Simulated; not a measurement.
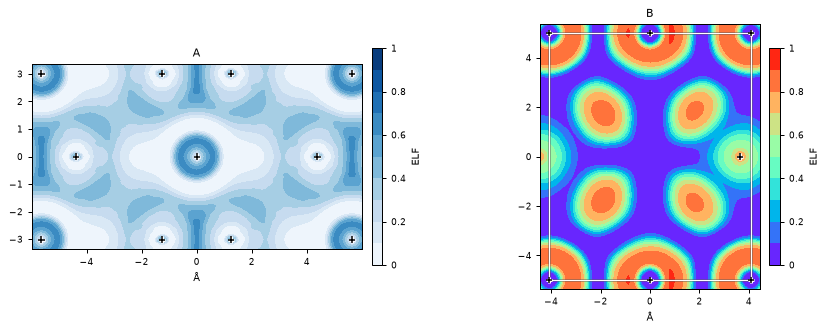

The electron localisation function of 2 systems, each on a plane through atoms (crosses mark nuclei in the plane).

Computed with DFT PBEsol, scalar-relativistic, plane waves, PAW.

System 1: NaGa₄, the (110) plane of the conventional cell. Space group I4/mmm; computed pressure about −2 GPa in this cell; computed without spin polarisation.

System 2: CsHgBr₃, the (11̄0) plane of the conventional cell. Space group Amm2; changed on purpose from its base cell (atom 2 (Hg) moved by (-0.300, -0.300) A along y and z); not relaxed (largest force 0.4 eV/Å).

Which map belongs to which system?

Panel A is system 1, NaGa₄: the plane holds Na and Ga. Ga–Ga (2.51 Å): the ELF peaks at about 0.60 between the atoms. Panel B is system 2, CsHgBr₃: the plane holds Cs, Hg and Br. Cs–Br (4.08 Å): the ELF is about 0 at the midpoint (no localised pair shows between them).

Time and hardware: of two timed runs behind this (inputs of 5 atoms), the shorter took 88 s of wall time and the longer 3.4 min, on one thread of Arm Neoverse V1. Of these: PBEsol single point, 88 s. The hosts were shared, so the times are rough. The program was a development build.
